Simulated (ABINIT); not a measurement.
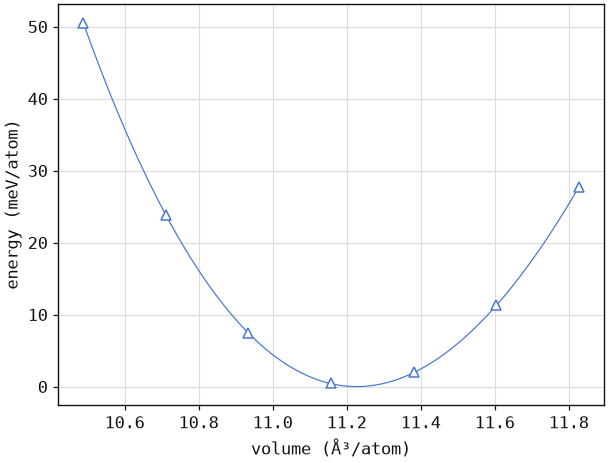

The figure shows the energy against volume for NbC, space group Fm-3m (No. 225).

Starting cell:
```yaml
crystal:
  lattice:
    - [0.00000, 2.23455, 2.23455]
    - [2.23455, 0.00000, 2.23455]
    - [2.23455, 2.23455, 0.00000]
  atoms:
    - { symbol: Nb, position: [0.00000, 0.00000, 0.00000] }
    - { symbol: C, position: [0.50000, 0.50000, 0.50000] }
```

Computed with ABINIT 10.8.3: plane-wave DFT, no spin polarisation; energies at scaled volumes of the given cell, shape and fractions fixed, counted from the fit's minimum, third-order Birch-Murnaghan fit. Level: PBE with D2.

k mesh 10×10×10; occupations Fermi–Dirac; smearing width 0.05 eV; potentials JTH PAW PBE v2.0; wave cutoff 517 eV; program settings ecut fine grid 1034.03 eV.

From this curve and the settings, what does the calculation give for the pressure at the same points?

The pressure falls from 22.77 GPa at volume 10.49 Å³/atom to −14.49 GPa at 11.83 Å³/atom, and changes sign near 11.22 Å³/atom.

| volume (Å³/atom) | pressure (GPa) |
| --- | --- |
| 10.49 | 22.77 |
| 10.71 | 15.02 |
| 10.93 | 7.98 |
| 11.16 | 1.57 |
| 11.38 | −4.27 |
| 11.60 | −9.60 |
| 11.83 | −14.49 |

Limits of the calculation: pressures at fixed basis lie under the slope of the energies.

Cost: the PBE+D2 equation of state behind this (2 atoms in its input) needed 67 s of wall time on one thread of Arm Neoverse V2. Launch command: `abinit run.abi > log 2>&1`. The host was shared, so the time is rough.
